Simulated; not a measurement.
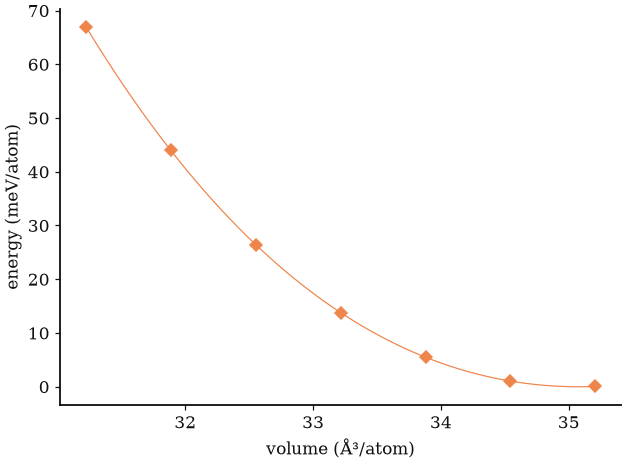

The figure shows the energy against volume for HgTe, space group F-43m (No. 216).

Starting cell:
```
Hg Te
1.0
     0.00000    3.21450    3.21450
     3.21450    0.00000    3.21450
     3.21450    3.21450    0.00000
Hg Te
1 1
Direct
  0.00000 0.00000 0.00000
  0.75000 0.75000 0.75000
```

Computed with an electronic-structure code: plane-wave DFT, no spin polarisation; energies at scaled volumes of the given cell, shape and fractions fixed, counted from the fit's minimum, third-order Birch-Murnaghan fit. Level: PBE with D3(BJ).

```csv
setting,value
k mesh,7×7×7
occupations,Fermi–Dirac
smearing width,0.05 eV
potentials,built-in PAW
wave cutoff,420 eV
density cutoff,1680 eV
```

This calculation gives: equilibrium volume 35.08 Å³/atom and bulk modulus 39.8 GPa.

Now the level changes from PBE with D3(BJ) to r2SCAN with D3(BJ). The second calculation uses wave cutoff 500.0 eV. How do these quantities change?

The equilibrium volume falls from 35.08 to 34.86 Å³/atom (−0.6 %) and the bulk modulus rises from 39.8 to 42.6 GPa (+7.0 %).

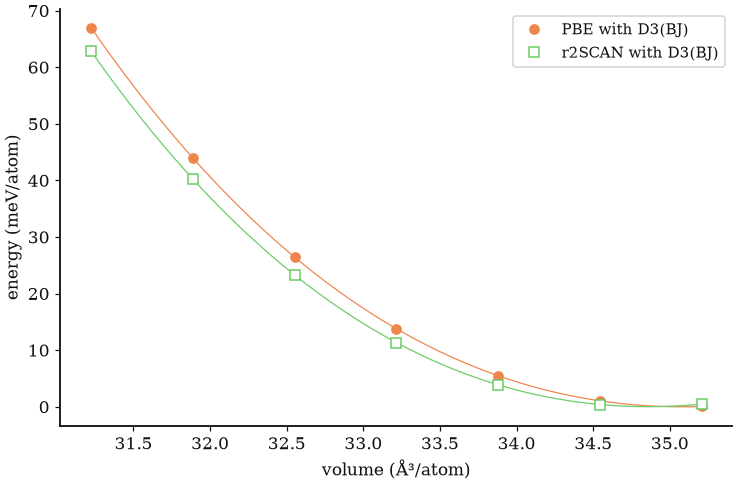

The two results together.

For PBE with D3(BJ), limits of the calculation: the fit and the printed pressures may not fully agree, or the minimum may lie near the end of the range; spin-orbit coupling left out, heavy elements.

For r2SCAN with D3(BJ), limits of the calculation: spin-orbit coupling left out, heavy elements.

V0 and the bulk modulus come from third-order Birch–Murnaghan fits.

Wall-clock times with 2 atoms in the input: PBE+D3(BJ) single point (7 runs), 1.5 to 2.1 s each; r2SCAN+D3(BJ) single point (7 runs), 4 to 5.5 s each; PBE+D3(BJ) equation of state, 12 s; r2SCAN+D3(BJ) equation of state, 33 s. They ran on 2 threads of Arm Neoverse V1. Each time covers all that its run computed. The hosts were shared with other jobs. The program was a development build.
